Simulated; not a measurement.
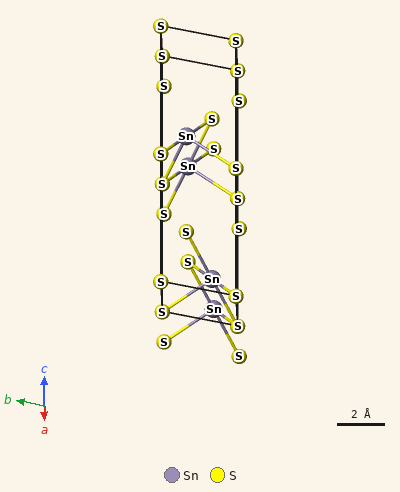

**Figure 1.** The structure as given in the input (ball-and-stick view of the cell of the calculation, repeated 2 × 1 × 1, seen at an oblique angle).

# SnS₂: geometry relaxation (part 1 of 2)

SnS₂ (P6₃mc, 6 atoms in the cell), computed with DFT LDA, scalar-relativistic, plane waves, PAW, no spin polarisation.

The structure derives from a Materials Project entry.

**Input**
```yaml
crystal:
  lattice:
    - [3.6686005954, 0.0, 0.0]
    - [-1.8343002977, 3.177101312, 0.0]
    - [0.0, 0.0, 11.6523450701]
  atoms:
    - { symbol: Sn, position: [0.3333333333, 0.6666666667, 0.6250799458] }
    - { symbol: Sn, position: [0.6666666667, 0.3333333333, 0.1250799458] }
    - { symbol: S, position: [0.6666666667, 0.3333333333, 0.75187834] }
    - { symbol: S, position: [0.3333333333, 0.6666666667, 0.25187834] }
    - { symbol: S, position: [0.0, 0.0, -0.0019562858] }
    - { symbol: S, position: [0.0, 0.0, 0.4980437142] }
basis:
  ecutwfc: 420
kpoints:
  mp_grid: { grid: [9, 9, 4] }
hamiltonian:
  xc: lda
scf:
  occupations: { method: gaussian, width: 0.02 }
output:
  forces: true
  stress: true
  eigenvalues: true
relax:
  adjacent_minimum: "off"
  f_tol: 0.005
  max_steps: 50
  cell: { stress_tol: 0.05 }
```

Machine: 2 threads of AMD EPYC (Zen 3), 189 GiB of memory available, shared host.

Command:
```bash
dft run input.yaml --threads 2 --pin off --max-ram 5120MiB --backend cpu --events-out ev --progress --plain --runs-dir out
```

**The program's output**
```
Engine: dft, x86_64-unknown-linux-gnu
Pseudopotentials: kind: paw
Pseudopotential: Sn, paw, valence charge 14, recommended cutoff 420 eV (normal), Sn.paw
Pseudopotential: S, paw, valence charge 6, recommended cutoff 420 eV (normal), S.paw
Functional definition: SPW92
  exchange = slater_x
  correlation = pw_c
Crystal: 6 atoms, lattice volume = 135.814 Å³
Basis set: ecut = 420 eV, 2643 PW (Γ)
Bands: 32, of which v1, the nominal top of the filled ones, is band 26 counted from 1 (25 counted from 0)
Symmetry: 12 space group operations
Space group: P63mc (ITA 186), of the structure as read, at distance tolerance 5.1e-5 Å
k-points: 36 of 324 (time reversal used)
Non-local potential: Sn, projectors of the file, l = 0: 2, l = 1: 2, l = 2: 2, l = 3: 2
Non-local potential: S, projectors of the file, l = 0: 2, l = 1: 2, l = 2: 2
PAW form: soft (Blöchl's): semilocal exchange-correlation on the pseudo side does not see the compensation charge
PAW frozen core: Sn, regenerated for the run's functional, and the local potential with it (the file was generated under x = pbe(κ = 0.804, μ = 0.2195149727645171), c = pbe(β = 0.06672455060314922))
PAW frozen core: S, regenerated for the run's functional, and the local potential with it (the file was generated under x = pbe(κ = 0.804, μ = 0.2195149727645171), c = pbe(β = 0.06672455060314922))
PAW one-centre angular grid: Sn, 590 points (default); XC on 64 Gauss nodes
PAW one-centre angular grid: S, 110 points (default); XC on 64 Gauss nodes
Initial density: superposition of atomic densities (neutral atoms: chi_scale 0, normalization atom), corrected by the library's trained network
Initial wavefunctions: pseudopotential atomic-orbital guess
Functional: x = slater, c = lda
SCF iter   1: F=—  HF=-15239.593684 eV  |F-HF|=—  |Δ(HF+E_count)|=         —  Δρ=7.82e-3  dr2=8.98e-2  ethr=1.77e-3  ⟨swp⟩=7.2  Hψ=5597  notcnv=0
preconditioner: auto → Resta (q_TF=auto, 2.325 Å⁻¹)  ε∞=3.2  [insulator: Δε(μ)=0.894 eV  Ē_g=15.324 eV  σ=0.020 eV  W_gap=1.00  n_scr=38 (ndim 8)  ℏωp=23.0 eV  f_vac=0.021  D(μ)=0.00/eV (n_scr^D=0)  ε∞_Penn≈3.2]
SCF iter   2: F=—  HF=-15239.568555 eV  |F-HF|=—  |Δ(HF+E_count)|=   2.51e-2  Δρ=3.43e-3  dr2=1.07e-2  ethr=1.73e-4  ⟨swp⟩=2.3  Hψ=1713  notcnv=0  defer=64
SCF iter   3: F=—  HF=-15239.565425 eV  |F-HF|=—  |Δ(HF+E_count)|=   3.13e-3  Δρ=7.73e-4  dr2=6.71e-4  ethr=2.05e-5  ⟨swp⟩=2.0  Hψ=2176  notcnv=0  defer=64
SCF iter   4: F=—  HF=-15239.565294 eV  |F-HF|=—  |Δ(HF+E_count)|=   1.31e-4  Δρ=2.01e-4  dr2=5.48e-5  ethr=1.29e-6  ⟨swp⟩=2.7  Hψ=2153  notcnv=0  defer=64
SCF iter   5: F=—  HF=-15239.565297 eV  |F-HF|=—  |Δ(HF+E_count)|=   2.70e-6  Δρ=4.21e-5  dr2=3.11e-6  ethr=1.05e-7  ⟨swp⟩=2.5  Hψ=2068  notcnv=0  defer=64
SCF iter   6: F=—  HF=-15239.565298 eV  |F-HF|=—  |Δ(HF+E_count)|=   1.09e-6  Δρ=1.25e-5  dr2=3.82e-7  ethr=5.97e-9  ⟨swp⟩=2.1  Hψ=1589  notcnv=0  defer=64
SCF iter   7: F=-15239.565298 eV  HF=-15239.565298 eV  |F-HF|=2.27e-8  |Δ(HF+E_count)|=   2.76e-8  Δρ=4.81e-6  dr2=5.57e-8  ethr=1.92e-10  ⟨swp⟩=10.2  Hψ=4918  notcnv=0
SCF 1 converged in 7 iterations: F = -15239.565298 eV  dr2 = 5.57e-8
  greatest PAW one-centre occupation: 0.994 electrons in one spin orbital (limit 2), on the Sn atom at site 0 (counted from 0), in its partial waves of l = 2
relax step   1: F+E_penalty+E_count = -15239.56529787 eV  Δ(F+E_penalty+E_count) = +0.000e0 eV  max|allowed force component| = 2.290e-1 eV/Å  Δτ_max = 0.0000 Å  P = -2.432 GPa  Ω = 135.814 Å³  (7 SCF iters, dr2 threshold 1.00e-7 eV, accepted)
Crystal: 6 atoms, lattice volume = 127.608 Å³
Basis set: ecut = 420 eV, 2463 PW (Γ)
Initial density: handed on by an earlier stage of this run
Initial wavefunctions: those handed on with the density
iter 1 solved again at ethr=4.99e-5 eV; its pass at ethr=3.10e-3 eV (dr2=2.60e-2 eV) is discarded
SCF iter   1: F=—  HF=-15239.593631 eV  |F-HF|=—  |Δ(HF+E_count)|=         —  Δρ=3.35e-3  dr2=2.51e-2  ethr=4.99e-5  ⟨swp⟩=2.3  Hψ=6676  notcnv=0
preconditioner: auto → Resta (q_TF=auto, 2.349 Å⁻¹)  ε∞=3.3  [insulator: Δε(μ)=0.963 eV  Ē_g=15.584 eV  σ=0.020 eV  W_gap=1.00  n_scr=38 (ndim 8)  ℏωp=23.7 eV  f_vac=0.009  D(μ)=0.00/eV (n_scr^D=0)  ε∞_Penn≈3.3]
SCF iter   2: F=—  HF=-15239.586566 eV  |F-HF|=—  |Δ(HF+E_count)|=   7.06e-3  Δρ=1.56e-3  dr2=4.61e-3  ethr=4.82e-5  ⟨swp⟩=2.4  Hψ=1682  notcnv=0
SCF iter   3: F=—  HF=-15239.585020 eV  |F-HF|=—  |Δ(HF+E_count)|=   1.55e-3  Δρ=3.48e-4  dr2=2.01e-4  ethr=8.86e-6  ⟨swp⟩=2.0  Hψ=1543  notcnv=0
SCF iter   4: F=—  HF=-15239.584989 eV  |F-HF|=—  |Δ(HF+E_count)|=   3.10e-5  Δρ=6.84e-5  dr2=6.66e-6  ethr=3.86e-7  ⟨swp⟩=2.6  Hψ=1763  notcnv=0
iter 5 did not close the SCF: its close was put off for the readings that it lacked (scf_convergence_deferred on its scf_iter line)
SCF iter   5: F=-15239.584992 eV  HF=-15239.584991 eV  |F-HF|=8.02e-8  |Δ(HF+E_count)|=   2.15e-6  Δρ=1.32e-5  dr2=2.45e-7  ethr=1.28e-8  ⟨swp⟩=2.3  Hψ=2017  notcnv=0
SCF iter   6: F=-15239.584992 eV  HF=-15239.584992 eV  |F-HF|=4.85e-9  |Δ(HF+E_count)|=   1.33e-7  Δρ=3.76e-6  dr2=1.84e-8  ethr=4.72e-10  ⟨swp⟩=3.9  Hψ=4900  notcnv=0
SCF 2 converged in 6 iterations: F = -15239.584992 eV  dr2 = 1.84e-8
  greatest PAW one-centre occupation: 0.995 electrons in one spin orbital (limit 2), on the Sn atom at site 1 (counted from 0), in its partial waves of l = 2
relax step   2: F+E_penalty+E_count = -15239.58499161 eV  Δ(F+E_penalty+E_count) = -1.969e-2 eV  max|allowed force component| = 5.332e-2 eV/Å  Δτ_max = 0.0282 Å  P = +1.579 GPa  Ω = 127.608 Å³  energy of the carried Pulay correction = +2.318e-3 eV  (6 SCF iters, dr2 threshold 6.00e-7 eV, accepted)
Crystal: 6 atoms, lattice volume = 131.217 Å³
Basis set: ecut = 420 eV, 2499 PW (Γ)
iter 1 solved again at ethr=1.28e-5 eV; its pass at ethr=3.10e-3 eV (dr2=6.67e-3 eV) is discarded
SCF iter   1: F=—  HF=-15239.601627 eV  |F-HF|=—  |Δ(HF+E_count)|=         —  Δρ=1.70e-3  dr2=6.54e-3  ethr=1.28e-5  ⟨swp⟩=2.6  Hψ=6807  notcnv=0
preconditioner: auto → Resta (q_TF=auto, 2.338 Å⁻¹)  ε∞=3.3  [insulator: Δε(μ)=0.961 eV  Ē_g=15.466 eV  σ=0.020 eV  W_gap=1.00  n_scr=38 (ndim 8)  ℏωp=23.4 eV  f_vac=0.016  D(μ)=0.00/eV (n_scr^D=0)  ε∞_Penn≈3.3]
SCF iter   2: F=—  HF=-15239.599755 eV  |F-HF|=—  |Δ(HF+E_count)|=   1.87e-3  Δρ=8.06e-4  dr2=1.23e-3  ethr=1.26e-5  ⟨swp⟩=2.0  Hψ=1432  notcnv=0
SCF iter   3: F=—  HF=-15239.599327 eV  |F-HF|=—  |Δ(HF+E_count)|=   4.28e-4  Δρ=1.63e-4  dr2=5.72e-5  ethr=2.37e-6  ⟨swp⟩=2.0  Hψ=1575  notcnv=0
SCF iter   4: F=—  HF=-15239.599318 eV  |F-HF|=—  |Δ(HF+E_count)|=   8.59e-6  Δρ=4.76e-5  dr2=3.85e-6  ethr=1.10e-7  ⟨swp⟩=2.3  Hψ=1678  notcnv=0
SCF iter   5: F=-15239.599318 eV  HF=-15239.599318 eV  |F-HF|=3.54e-8  |Δ(HF+E_count)|=   1.97e-7  Δρ=1.29e-5  dr2=2.45e-7  ethr=1.15e-9  ⟨swp⟩=7.4  Hψ=5252  notcnv=0
SCF 3 converged in 5 iterations: F = -15239.599318 eV  dr2 = 2.45e-7
relax step   3: F+E_penalty+E_count = -15239.59931835 eV  Δ(F+E_penalty+E_count) = -1.433e-2 eV  max|allowed force component| = 2.576e-2 eV/Å  Δτ_max = 0.0200 Å  P = -0.039 GPa  Ω = 131.217 Å³  energy of the carried Pulay correction = +1.281e-3 eV  (5 SCF iters, dr2 threshold 6.00e-7 eV, accepted)
Crystal: 6 atoms, lattice volume = 130.603 Å³
iter 1 solved again at ethr=4.21e-7 eV; its pass at ethr=3.10e-3 eV (dr2=2.19e-4 eV) is discarded
SCF iter   1: F=—  HF=-15239.600024 eV  |F-HF|=—  |Δ(HF+E_count)|=         —  Δρ=3.61e-4  dr2=1.46e-4  ethr=4.21e-7  ⟨swp⟩=3.1  Hψ=6417  notcnv=0
preconditioner: auto → Resta (q_TF=auto, 2.340 Å⁻¹)  ε∞=3.3  [insulator: Δε(μ)=0.921 eV  Ē_g=15.480 eV  σ=0.020 eV  W_gap=1.00  n_scr=38 (ndim 8)  ℏωp=23.4 eV  f_vac=0.014  D(μ)=0.00/eV (n_scr^D=0)  ε∞_Penn≈3.3]
SCF iter   2: F=—  HF=-15239.599989 eV  |F-HF|=—  |Δ(HF+E_count)|=   3.52e-5  Δρ=1.91e-4  dr2=3.52e-5  ethr=2.81e-7  ⟨swp⟩=2.4  Hψ=1561  notcnv=0
SCF iter   3: F=—  HF=-15239.599976 eV  |F-HF|=—  |Δ(HF+E_count)|=   1.37e-5  Δρ=2.63e-5  dr2=1.72e-6  ethr=6.77e-8  ⟨swp⟩=2.2  Hψ=1594  notcnv=0
SCF iter   4: F=—  HF=-15239.599975 eV  |F-HF|=—  |Δ(HF+E_count)|=   3.33e-7  Δρ=8.58e-6  dr2=1.11e-7  ethr=3.30e-9  ⟨swp⟩=2.3  Hψ=1746  notcnv=0
SCF iter   5: F=-15239.599975 eV  HF=-15239.599975 eV  |F-HF|=1.06e-9  |Δ(HF+E_count)|=   1.31e-8  Δρ=2.32e-6  dr2=8.73e-9  ethr=7.98e-11  ⟨swp⟩=5.3  Hψ=4107  notcnv=0
SCF 4 converged in 5 iterations: F = -15239.599975 eV  dr2 = 8.73e-9
  greatest PAW one-centre occupation: 0.995 electrons in one spin orbital (limit 2), on the Sn atom at site 0 (counted from 0), in its partial waves of l = 2
relax step   4: F+E_penalty+E_count = -15239.59997518 eV  Δ(F+E_penalty+E_count) = -6.568e-4 eV  max|allowed force component| = 3.678e-3 eV/Å  Δτ_max = 0.0083 Å  P = -0.020 GPa  Ω = 130.603 Å³  energy of the carried Pulay correction = +1.456e-3 eV  (5 SCF iters, dr2 threshold 4.15e-8 eV, accepted)
Crystal: 6 atoms, lattice volume = 130.468 Å³
iter 1 solved again at ethr=1.43e-8 eV; its pass at ethr=3.10e-3 eV (dr2=7.41e-6 eV) is discarded
SCF iter   1: F=—  HF=-15239.600040 eV  |F-HF|=—  |Δ(HF+E_count)|=         —  Δρ=7.16e-5  dr2=4.10e-6  ethr=1.43e-8  ⟨swp⟩=3.0  Hψ=6427  notcnv=0
preconditioner: auto → Resta (q_TF=auto, 2.340 Å⁻¹)  ε∞=3.3  [insulator: Δε(μ)=0.915 eV  Ē_g=15.478 eV  σ=0.020 eV  W_gap=1.00  n_scr=38 (ndim 8)  ℏωp=23.4 eV  f_vac=0.014  D(μ)=0.00/eV (n_scr^D=0)  ε∞_Penn≈3.3]
SCF iter   2: F=—  HF=-15239.600040 eV  |F-HF|=—  |Δ(HF+E_count)|=   7.43e-7  Δρ=3.79e-5  dr2=1.09e-6  ethr=7.89e-9  ⟨swp⟩=1.1  Hψ=1172  notcnv=0
SCF iter   3: F=—  HF=-15239.600039 eV  |F-HF|=—  |Δ(HF+E_count)|=   1.37e-7  Δρ=4.11e-6  dr2=3.15e-8  ethr=2.09e-9  ⟨swp⟩=2.4  Hψ=1742  notcnv=0
SCF iter   4: F=-15239.600039 eV  HF=-15239.600039 eV  |F-HF|=1.15e-10  |Δ(HF+E_count)|=   4.33e-9  Δρ=1.28e-6  dr2=3.01e-9  ethr=1.51e-11  ⟨swp⟩=5.6  Hψ=4410  notcnv=0
SCF 5 converged in 4 iterations: F = -15239.600039 eV  dr2 = 3.01e-9
relax step   5: F+E_penalty+E_count = -15239.60003943 eV  Δ(F+E_penalty+E_count) = -6.425e-5 eV  max|allowed force component| = 2.844e-3 eV/Å  Δτ_max = 0.0016 Å  P = -0.005 GPa  Ω = 130.468 Å³  energy of the carried Pulay correction = +1.494e-3 eV  (4 SCF iters, dr2 threshold 7.87e-9 eV, accepted)
Initial wavefunctions: pseudopotential atomic-orbital guess (no wavefunctions were taken with the density)
iter 1 solved again at ethr=3.22e-7 eV; its pass at ethr=3.10e-3 eV (dr2=1.67e-4 eV) is discarded
SCF iter   1: F=—  HF=-15239.598579 eV  |F-HF|=—  |Δ(HF+E_count)|=         —  Δρ=3.99e-5  dr2=2.54e-7  ethr=3.22e-7  ⟨swp⟩=3.2  Hψ=8474  notcnv=0
preconditioner: auto → Resta (q_TF=auto, 2.340 Å⁻¹)  ε∞=3.3  [insulator: Δε(μ)=0.914 eV  Ē_g=15.478 eV  σ=0.020 eV  W_gap=1.00  n_scr=38 (ndim 8)  ℏωp=23.4 eV  f_vac=0.014  D(μ)=0.00/eV (n_scr^D=0)  ε∞_Penn≈3.3]
SCF iter   2: F=—  HF=-15239.598580 eV  |F-HF|=—  |Δ(HF+E_count)|=   1.12e-6  Δρ=2.06e-5  dr2=7.17e-8  ethr=4.89e-10  ⟨swp⟩=2.4  Hψ=2079  notcnv=0
SCF iter   3: F=—  HF=-15239.598580 eV  |F-HF|=—  |Δ(HF+E_count)|=   8.34e-8  Δρ=2.12e-6  dr2=2.65e-9  ethr=1.38e-10  ⟨swp⟩=2.3  Hψ=2101  notcnv=0
SCF iter   4: F=—  HF=-15239.598580 eV  |F-HF|=—  |Δ(HF+E_count)|=  1.78e-10  Δρ=2.96e-7  dr2=1.56e-10  ethr=5.10e-12  ⟨swp⟩=2.2  Hψ=1695  notcnv=0
SCF iter   5: F=-15239.598580 eV  HF=-15239.598580 eV  |F-HF|=5.46e-12  |Δ(HF+E_count)|=  2.18e-11  Δρ=8.31e-8  dr2=9.43e-12  ethr=1.00e-12  ⟨swp⟩=5.2  Hψ=4116  notcnv=0
SCF 6 converged in 5 iterations: F = -15239.598580 eV  dr2 = 9.43e-12
  greatest PAW one-centre occupation: 0.994 electrons in one spin orbital (limit 2), on the Sn atom at site 1 (counted from 0), in its partial waves of l = 2
relax step   6: F+E_penalty+E_count = -15239.59858018 eV  Δ(F+E_penalty+E_count) = +1.459e-3 eV  max|allowed force component| = 2.244e-3 eV/Å  Δτ_max = 0.0000 Å  P = -0.005 GPa  Ω = 130.468 Å³  stress off target by 2.36e-2 GPa  SCF on the basis re-selected at this cell (its energy is not comparable with the rows above)  (5 SCF iters)
```

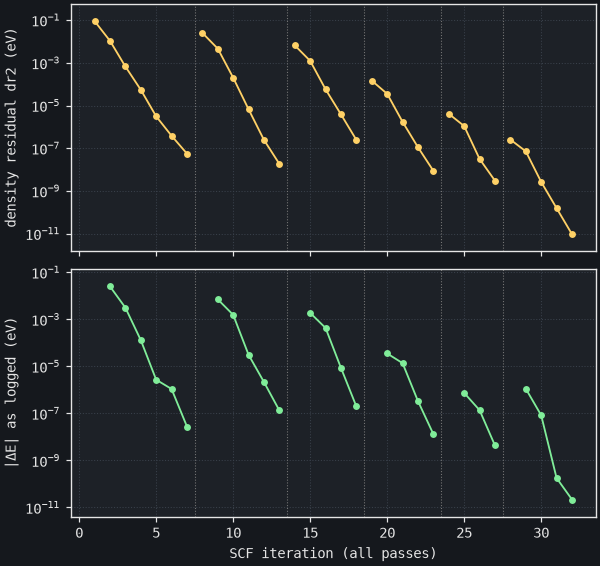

**Figure 2.** Convergence of the self-consistent field: density residual dr2 and size of the energy change against the SCF iteration. The dotted lines part the SCF passes of the relaxation: geometry steps, rejected trials and re-solves on a re-selected basis. The 6 passes take 4 to 7 iterations each, 32 in all.

Time and hardware: the LDA cell relaxation behind this (6 atoms in its input) took 94 s (wall time) on 2 threads of AMD EPYC (Zen 3). The machine was shared with other jobs. The program was a development build.
